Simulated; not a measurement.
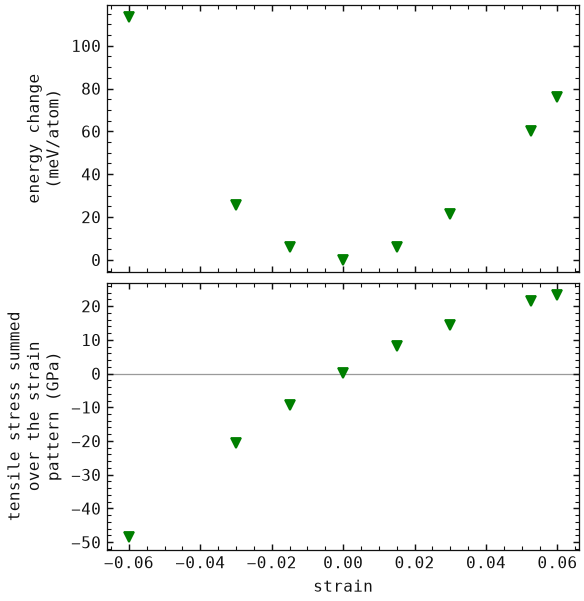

The figure shows the energy change and tensile stress summed over the strain pattern against strain for Al₃Cu₂, space group P-3m1 (No. 164).

The given structure:
```yaml
crystal:
  lattice:
    - [4.09859, 0.00000, 0.00000]
    - [-2.04929, 3.54948, 0.00000]
    - [0.00000, 0.00000, 4.98210]
  atoms:
    - { symbol: Al, position: [0.00000, 0.00000, 0.00000] }
    - { symbol: Al, position: [0.33333, 0.66667, 0.35151] }
    - { symbol: Al, position: [0.66667, 0.33333, 0.64849] }
    - { symbol: Cu, position: [0.33333, 0.66667, 0.84229] }
    - { symbol: Cu, position: [0.66667, 0.33333, 0.15771] }
```

How it was computed, with an electronic-structure code: homogeneous strain of a crystal along one Voigt pattern with engineering shear, fractional coordinates fixed, by plane-wave density functional theory with PAW datasets, free energies less that of the undisturbed cell; scalar-relativistic. Level: PBEsol, no spin polarisation.

- wave cutoff: 420 eV
- k mesh: 12×12×10
- occupations: Gaussian
- smearing width: 0.15 eV
- k shift: (0, 0, 0) (mesh steps)
- start: relaxed
- strain pattern: (1, 1, 0, 0, 0, 0) (xx yy zz yz xz xy with engineering shear)

The points at strain −0.0450 and 0.0450 are left out of the plot. What values does the calculation give there?

| strain | energy change (meV/atom) | tensile stress summed over the strain pattern (GPa) |
| --- | --- | --- |
| −0.0450 | 61 | −33.6 |
| 0.0450 | 46 | 19.4 |

Timing: 10 of the runs behind this (PBEsol single point; inputs of 5 atoms) took 6 to 11 s of wall time each (median 7.5 s), on one thread of AMD EPYC 9R45 (Zen 5). Launch command: `dft run input.yaml --threads 1 --pin off --max-ram 2560MiB --backend cpu --events-out ev --progress --plain --runs-dir out`. The hosts were shared, so the times are rough. The program was a development build.
